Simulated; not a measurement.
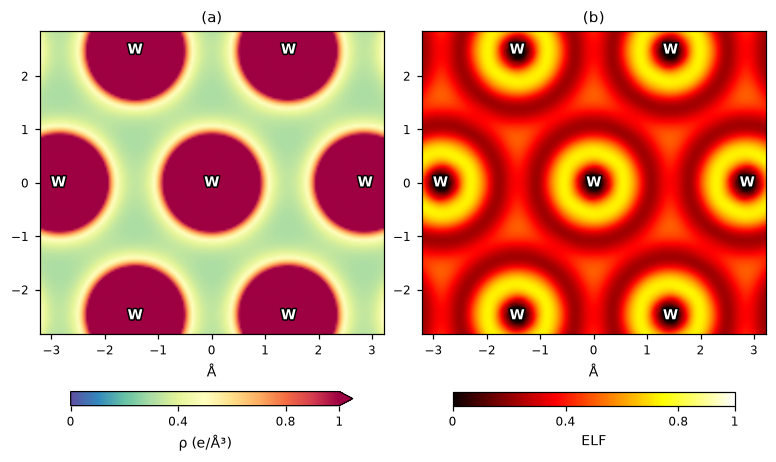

Figure. W. (a) valence pseudo-density; (b) ELF on the (100) plane of the calculation cell.

Space group Fm-3m; computed pressure about −9 GPa in this cell.

The calculation used DFT r2SCAN, scalar-relativistic, plane waves, PAW.

The density is the valence pseudo-density of a PAW calculation; it isn't the true density close to the nuclei.

Interpret the plot.

- The plane passes through W nuclei.
- W–W (2.87 Å): ρ is about 0.34 e/Å³ halfway; the ELF is about 0.35 at the midpoint.
- Between the atoms the lowest density in this plane is 0.3 e/Å³.
- The features right at W lie inside the PAW spheres, where the map follows smoothed inner orbitals and isn't to be read closely.

Does the calculation make it a metal, or give it a gap?

It has no gap at the Fermi level at this level of theory.

Cost: a run of the r2SCAN single point behind this (8 atoms in its input) took 25 s of wall time on 2 threads of Intel Xeon Platinum 8259CL (Skylake/Cascade Lake), with a peak memory of 1.1 GiB. The host was shared, so the time is rough. The program was a development build.
